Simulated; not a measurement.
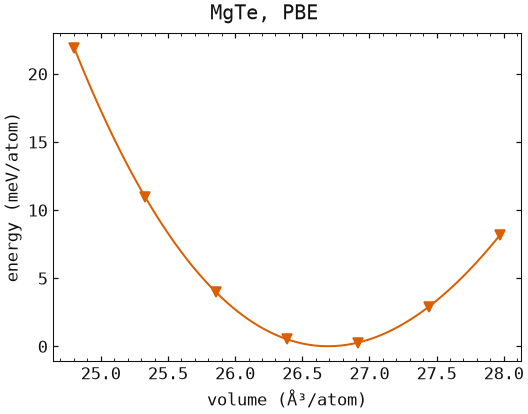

The picture above shows the energy against volume for MgTe, space group P6_3/mmc (No. 194).

The given structure:
```cif
data_structure
_symmetry_space_group_name_H-M 'P 1'
_symmetry_Int_Tables_number 1
_cell_length_a 4.2143
_cell_length_b 4.2143
_cell_length_c 6.8621
_cell_angle_alpha 90.000
_cell_angle_beta 90.000
_cell_angle_gamma 120.000
_cell_volume 105.55
loop_
_atom_site_label
_atom_site_type_symbol
_atom_site_fract_x
_atom_site_fract_y
_atom_site_fract_z
_atom_site_occupancy
Te1 Te 0.66667 0.33333 0.75000 1
Te2 Te 0.33333 0.66667 0.25000 1
Mg1 Mg 0.00000 0.00000 0.00000 1
Mg2 Mg 0.00000 0.00000 0.50000 1
```

Method: plane-wave DFT, no spin polarisation; energies at scaled volumes of the given cell, shape and fractions fixed, counted from the fit's minimum, third-order Birch-Murnaghan fit. Level: PBE.

- k mesh: 7×7×4
- occupations: Fermi–Dirac
- smearing width: 0.05 eV
- potentials: built-in PAW
- wave cutoff: 420 eV
- density cutoff: 1680 eV

From this curve and the settings, what does the calculation give for the pressure at the same points?

The pressure falls from 3.96 GPa at volume 24.80 Å³/atom to −1.96 GPa at 27.97 Å³/atom, and changes sign near 26.70 Å³/atom.

```json
{"volume (Å³/atom)": "24.80", "pressure (GPa)": "3.96"}
{"volume (Å³/atom)": "25.33", "pressure (GPa)": "2.70"}
{"volume (Å³/atom)": "25.86", "pressure (GPa)": "1.57"}
{"volume (Å³/atom)": "26.39", "pressure (GPa)": "0.54"}
{"volume (Å³/atom)": "26.91", "pressure (GPa)": "-0.38"}
{"volume (Å³/atom)": "27.44", "pressure (GPa)": "-1.21"}
{"volume (Å³/atom)": "27.97", "pressure (GPa)": "-1.96"}
```

Caveats: the atomic fractions, and in a volume scan the shape, are frozen while scaling, which makes layered, chain and framework solids too stiff.

Timing: the PBE equation of state behind this (4 atoms in its input) needed 13 s (wall time) on 2 threads of AMD EPYC 7B13 (Zen 3). The host was shared, and the program was a development build.
